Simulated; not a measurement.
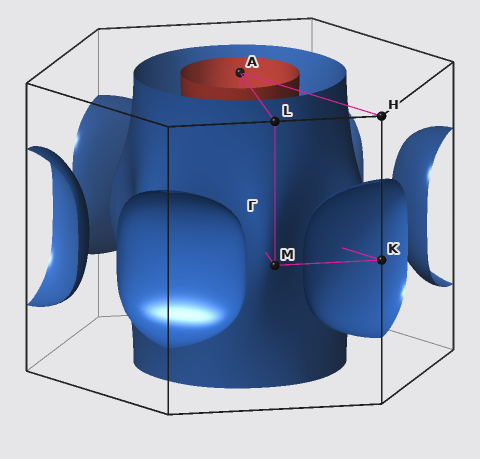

A computed Fermi surface in the first Brillouin zone. Each colour is one band. The brighter face of a sheet looks towards empty states.

> Which Bravais lattice has this zone?

Hexagonal.

> What do the sheets look like?

The red sheet: one open hole tube parallel to Γ–A.
The blue sheet: two hole pockets centred at K (each 4.7 % of the zone) and one open hole tube parallel to Γ–A.
A pocket cut by a face of the zone is counted once with the part on the opposite face.

The surface was computed for BaSbPt in space group P-6m2; other compounds with the same structure and electron count can look alike.

All numbers here come from DFT PBE, scalar-relativistic, plane waves, PAW; levels and slopes on a dense k mesh at the converged density. No spin polarisation. k mesh for the levels: 30×30×24. Cell and positions as given, without relaxation. The cell comes from a database of computed structures, not from a measurement.

Spin-orbit coupling is left out; with Ba, Sb and Pt it can split, shift or remove sheets. Necks and pockets thinner than about two mesh steps aren't resolved, so separate pockets may in truth be joined.

Time and hardware: the run behind this (3 atoms in its input) took 8.3 min of wall time on one thread of Arm Neoverse N1, with a peak memory of 1.5 GiB. The command was `dft run input.yaml --threads 1 --pin off --max-ram 3072MiB --backend cpu --events-out ev --progress --plain --runs-dir out`. The host was shared, and the program was a development build.
